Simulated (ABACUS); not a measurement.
**Single-point calculation at one volume of an equation of state of CoSi₂ (part 2 of 2)**

The same run, continued: CoSi₂ (3 atoms in the cell); Kohn-Sham DFT of a periodic cell, PBE, PseudoDojo NC SR 0.4.1 PBE standard, spin-polarised (ABACUS 3.10.1); cutoff 1319.75 eV, 9×9×9 k-mesh, fermi-dirac of 0.05 eV, collinear spins. The structure derives from an entry of the Crystallography Open Database. It belongs to a series of runs on one base structure; here: volume scaled by 0.94.

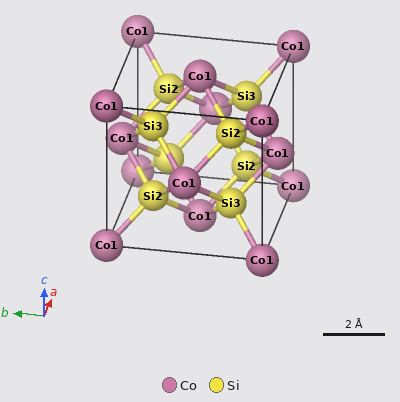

Fig. 1: The input geometry (ball-and-stick view of the cell 4 times as large as that of the calculation, set on its symmetry axes, seen at an oblique angle; atoms are numbered from 1 in the order of the input).

The program's output, continued:
```
----------------------------------------------------------
 E_KohnSham     -323.0900724053      -4395.8659519443
 E_Harris       -320.6518192746      -4362.6918162002
 E_Fermi        1.0156418590         13.8185164098
----------------------------------------------------------

 PW ALGORITHM --------------- ION=   1  ELEC=   4--------------------------------
          total magnetism (Bohr mag/cell) = 0.0326541331788
       absolute magnetism (Bohr mag/cell) = 0.0326549554127
                        nelec for spin up = 12.5163270666
                      nelec for spin down = 12.4836729334

 Density error is 0.00603931383905
                          Error Threshold = 0.000148037813039
----------------------------------------------------------
     Energy           Rydberg                 eV
----------------------------------------------------------
 E_KohnSham     -323.0924077227      -4395.8977255677
 E_Harris       -323.1639074362      -4396.8705290766
 E_Fermi        1.0282782407         13.9904432026
----------------------------------------------------------

 PW ALGORITHM --------------- ION=   1  ELEC=   5--------------------------------
          total magnetism (Bohr mag/cell) = 0.00981930750128
       absolute magnetism (Bohr mag/cell) = 0.0251495092679
                        nelec for spin up = 12.5049096538
                      nelec for spin down = 12.4950903462

 Density error is 0.000856551200352
                          Error Threshold = 2.41572553562e-05
----------------------------------------------------------
     Energy           Rydberg                 eV
----------------------------------------------------------
 E_KohnSham     -323.0930351206      -4395.9062617544
 E_Harris       -323.4533861639      -4400.8090892234
 E_Fermi        1.0321016150         14.0424628795
----------------------------------------------------------

 PW ALGORITHM --------------- ION=   1  ELEC=   6--------------------------------
          total magnetism (Bohr mag/cell) = 0.00310980014913
       absolute magnetism (Bohr mag/cell) = 0.00710914158669
                        nelec for spin up = 12.5015549001
                      nelec for spin down = 12.4984450999

 Density error is 0.000183005447385
                          Error Threshold = 3.42620480141e-06
----------------------------------------------------------
     Energy           Rydberg                 eV
----------------------------------------------------------
 E_KohnSham     -323.0930450474      -4395.9063968150
 E_Harris       -323.1832386967      -4397.1335443696
 E_Fermi        1.0312296726         14.0305994942
----------------------------------------------------------

 PW ALGORITHM --------------- ION=   1  ELEC=   7--------------------------------
          total magnetism (Bohr mag/cell) = -0.000254860699491
       absolute magnetism (Bohr mag/cell) = 0.0094789807147
                        nelec for spin up = 12.4998725697
                      nelec for spin down = 12.5001274303

 Density error is 6.63497233185e-05
                          Error Threshold = 7.32021789541e-07
----------------------------------------------------------
     Energy           Rydberg                 eV
----------------------------------------------------------
 E_KohnSham     -323.0930781570      -4395.9068472940
 E_Harris       -322.9430656531      -4393.8658224709
 E_Fermi        1.0306294194         14.0224326296
----------------------------------------------------------

 PW ALGORITHM --------------- ION=   1  ELEC=   8--------------------------------
          total magnetism (Bohr mag/cell) = -0.00162101402446
       absolute magnetism (Bohr mag/cell) = 0.00241109765648
                        nelec for spin up = 12.499189493
                      nelec for spin down = 12.500810507

 Density error is 4.97902244259e-06
                          Error Threshold = 2.65398893274e-07
----------------------------------------------------------
     Energy           Rydberg                 eV
----------------------------------------------------------
 E_KohnSham     -323.0930834405      -4395.9069191805
 E_Harris       -323.0558710139      -4395.4006181422
 E_Fermi        1.0311558620         14.0295952488
----------------------------------------------------------

 PW ALGORITHM --------------- ION=   1  ELEC=   9--------------------------------
          total magnetism (Bohr mag/cell) = -8.46407883591e-06
       absolute magnetism (Bohr mag/cell) = 0.000305097550785
                        nelec for spin up = 12.499995768
                      nelec for spin down = 12.500004232

 Density error is 8.471994155e-07
                          Error Threshold = 1.99160897704e-08
----------------------------------------------------------
     Energy           Rydberg                 eV
----------------------------------------------------------
 E_KohnSham     -323.0930848616      -4395.9069385151
 E_Harris       -323.1074847643      -4396.1028592420
 E_Fermi        1.0313754131         14.0325823950
----------------------------------------------------------

 PW ALGORITHM --------------- ION=   1  ELEC=  10--------------------------------
          total magnetism (Bohr mag/cell) = 0.000792300306952
       absolute magnetism (Bohr mag/cell) = 0.000905997094815
                        nelec for spin up = 12.5003961502
                      nelec for spin down = 12.4996038498

 Density error is 2.927643418e-07
                          Error Threshold = 3.388797662e-09
----------------------------------------------------------
     Energy           Rydberg                 eV
----------------------------------------------------------
 E_KohnSham     -323.0930849233      -4395.9069393542
 E_Harris       -323.1008506163      -4396.0125970290
 E_Fermi        1.0313705151         14.0325157548
----------------------------------------------------------

 PW ALGORITHM --------------- ION=   1  ELEC=  11--------------------------------
          total magnetism (Bohr mag/cell) = 9.76127299913e-05
       absolute magnetism (Bohr mag/cell) = 0.000115301969879
                        nelec for spin up = 12.5000488064
                      nelec for spin down = 12.4999511936

 Density error is 1.3455095812e-08
                          Error Threshold = 1.1710573672e-09
----------------------------------------------------------
     Energy           Rydberg                 eV
----------------------------------------------------------
 E_KohnSham     -323.0930849905      -4395.9069402685
 E_Harris       -323.0910711491      -4395.8795405508
 E_Fermi        1.0313302357         14.0319677249
----------------------------------------------------------

 PW ALGORITHM --------------- ION=   1  ELEC=  12--------------------------------
          total magnetism (Bohr mag/cell) = 3.45046379808e-05
       absolute magnetism (Bohr mag/cell) = 3.5885894094e-05
                        nelec for spin up = 12.5000172523
                      nelec for spin down = 12.4999827477

 Density error is 6.63827527521e-10
                          Error Threshold = 5.38203832479e-11
----------------------------------------------------------
     Energy           Rydberg                 eV
----------------------------------------------------------
 E_KohnSham     -323.0930849941      -4395.9069403180
 E_KS(sigma->0) -323.0927072285      -4395.9018005528
 E_Harris       -323.0931252890      -4395.9074885579
 E_band         -19.0396842504       -259.0481939267
 E_one_elec     -202.9540577060      -2761.3316170230
 E_Hartree      116.5124191262       1585.2327878800
 E_xc           -62.6939467351       -852.9949057057
 E_Ewald        -173.9567441479      -2366.8029259390
 E_entropy(-TS) -0.0007555313        -0.0102795303
 E_descf        0.0000000000         0.0000000000
 E_exx          0.0000000000         0.0000000000
 E_Fermi        1.0313388640         14.0320851194
----------------------------------------------------------

 charge density convergence is achieved
 final etot is -4395.9069403 eV
 EFERMI = 14.032085119 eV

 STATE ENERGY(eV) AND OCCUPATIONS    NSPIN == 2
SPIN UP :
 1/9 kpoint (Cartesian) = 0.0000 0.0000 0.0000 (3839 pws)
       1       -80.8083     0.00137174
       2       -44.1303     0.00137174
       3       -44.1303     0.00137174
       4       -44.1303     0.00137174
       5       0.445923     0.00137174
       6        9.69606     0.00137174
       7        9.69606     0.00137174
       8        9.69606     0.00137174
       9        11.9701     0.00137174
      10        11.9701     0.00137174
      11        15.4388    8.29828e-16
      12        17.5240    6.41103e-34
      13        17.5240    6.41103e-34
      14        17.5240    6.41103e-34
      15        17.7452    7.67769e-36
      16        17.7452    7.67769e-36
      17        17.7452    7.67769e-36
      18        20.0052    1.80144e-55

 2/9 kpoint (Cartesian) = 0.021177 0.021177 0.021177 (3894 pws)
       1       -80.8083      0.0109739
       2       -44.1307      0.0109739
       3       -44.1304      0.0109739
       4       -44.1304      0.0109739
       5       0.642414      0.0109739
       6        9.27150      0.0109739
       7        9.76556      0.0109739
       8        9.76556      0.0109739
       9        11.9119      0.0109739
      10        11.9119      0.0109739
      11        15.1103    4.72933e-12
      12        16.1276    6.90056e-21
      13        16.6033    5.09908e-25
      14        16.6033    5.09908e-25
      15        18.7035    2.91902e-43
      16        18.7035    2.91902e-43
      17        19.4573    8.26627e-50
      18        19.4573    8.26627e-50

 3/9 kpoint (Cartesian) = 0.042355 0.042355 0.042355 (3912 pws)
       1       -80.8083      0.0109739
       2       -44.1318      0.0109739
       3       -44.1305      0.0109739
       4       -44.1305      0.0109739
       5        1.22485      0.0109739
       6        8.16314      0.0109739
       7        9.93917      0.0109739
       8        9.93917      0.0109739
       9        11.8238      0.0109739
      10        11.8238      0.0109739
      11        13.4810      0.0109738
      12        15.5795    3.97973e-16
      13        15.5795    3.97973e-16
      14        16.6345    2.73007e-25
      15        18.3454    3.76379e-40
      16        18.3454    3.76379e-40
      17        19.0985    1.08119e-46
      18        20.4897    8.91752e-59

 4/9 kpoint (Cartesian) = 0.063532 0.063532 0.063532 (3897 pws)
       1       -80.8082      0.0109739
       2       -44.1330      0.0109739
       3       -44.1307      0.0109739
       4       -44.1307      0.0109739
       5        2.16954      0.0109739
       6        6.65167      0.0109739
       7        10.1107      0.0109739
       8        10.1107      0.0109739
       9        11.9001      0.0109739
      10        11.9001      0.0109739
      11        12.3420      0.0109739
      12        14.5399    4.25920e-07
      13        14.5399    4.25920e-07
      14        16.9890    2.27438e-28
      15        17.8977    2.91003e-36
      16        17.8977    2.91003e-36
      17        18.8614    1.24008e-44
      18        22.2759    2.72843e-74

 5/9 kpoint (Cartesian) = 0.084710 0.084710 0.084710 (3900 pws)
       1       -80.8082      0.0109739
       2       -44.1337      0.0109739
       3       -44.1308      0.0109739
       4       -44.1308      0.0109739
       5        3.41207      0.0109739
       6        5.04660      0.0109739
       7        10.1870      0.0109739
       8        10.1870      0.0109739
       9        11.8078      0.0109739
      10        12.2007      0.0109739
      11        12.2007      0.0109739
      12        13.7094      0.0109567
      13        13.7094      0.0109567
      14        16.9715    3.23073e-28
      15        17.7102    1.23696e-34
      16        17.7102    1.23696e-34
      17        18.9441    2.37358e-45
      18        25.0808        0.00000

 6/9 kpoint (Cartesian) = 0.0000 0.0000 0.042355 (3895 pws)
       1       -80.8083     0.00823045
       2       -44.1307     0.00823045
       3       -44.1304     0.00823045
       4       -44.1304     0.00823045
       5       0.707915     0.00823045
       6        9.31559     0.00823045
       7        9.71288     0.00823045
       8        9.71288     0.00823045
       9        11.7117     0.00823045
      10        12.0415     0.00823045
      11        15.5924    2.30425e-16
      12        15.6664    5.25185e-17
      13        15.6664    5.25185e-17
      14        16.6234    2.55488e-25
      15        18.3727    1.63501e-40
      16        18.3832    1.32446e-40
      17        19.9789    1.82974e-54
      18        19.9789    1.82974e-54

[... levels at 12 further k points ...]

------------------------------------------------------------------------------------------
 TOTAL-FORCE (eV/Angstrom)
------------------------------------------------------------------------------------------
                       Co1         0.0000000000         0.0000000000         0.0000000000
                       Si1         0.0000000000         0.0000000000         0.0000000000
                       Si2         0.0000000000         0.0000000000         0.0000000000
------------------------------------------------------------------------------------------

----------------------------------------------------------------
 TOTAL-STRESS (KBAR)
----------------------------------------------------------------
       134.0169912851         0.0000000000        -0.0000000000
        -0.0000000000       134.0169912851         0.0000000000
        -0.0000000000         0.0000000000       134.0169912851
----------------------------------------------------------------
 TOTAL-PRESSURE: 134.016991 KBAR

 --------------------------------------------
 !FINAL_ETOT_IS -4395.9069403179919391 eV
 --------------------------------------------
```

This output came from the following input.

Input file:
```
INPUT_PARAMETERS
suffix              CoSi2
calculation         scf
basis_type          pw
pseudo_dir          ./
symmetry            1
dft_functional      pbe
ecutwfc             97
pseudo_rcut         10
nspin               2
nbands              18
ks_solver           dav
smearing_method     fd
smearing_sigma      0.00367493
scf_thr             1e-08
scf_nmax            100
mixing_type         broyden
mixing_beta         0.4
cal_force           1
cal_stress          1
kpar                4
```

File STRU:
```
ATOMIC_SPECIES
Co 58.9332 Co.upf
Si 28.0850 Si.upf

LATTICE_CONSTANT
1.8897261246

LATTICE_VECTORS
0.0000000000 2.6233315991 2.6233315991
2.6233315991 0.0000000000 2.6233315991
2.6233315991 2.6233315991 0.0000000000

ATOMIC_POSITIONS
Direct

Co
0.0
1
0.0000000000 0.0000000000 0.0000000000 1 1 1 mag 2

Si
0.0
2
0.7500000000 0.7500000000 0.7500000000 1 1 1 mag 0
0.2500000000 0.2500000000 0.2500000000 1 1 1 mag 0
```

File KPT:
```
K_POINTS
0
Gamma
9 9 9 0 0 0
```

Command:
```bash
OMP_NUM_THREADS=1 mpirun -np 4 abacus > log
```

Key numbers:

| quantity | value |
| --- | --- |
| outcome | converged |
| space group (tolerance 0.01 Å) | Fm-3m (225) |
| electrons treated | 25 |
| free energy | −4395.9069 eV |
| Fermi energy | 14.032 eV |
| gap on the k-point mesh | none (metallic) |
| net moment of the cell | 0.00 μB |
| integrated absolute moment | 0.00 μB |
| pressure | 13.40 GPa |
| largest force (length of the vector) | under 0.001 eV/Å |
| hardware | 4 threads of Intel Xeon (Sapphire Rapids), 16 GiB of memory available, shared host |

Remarks:

The cell is under a pressure of 13.4 GPa at this level, so it is not at its volume of zero pressure.
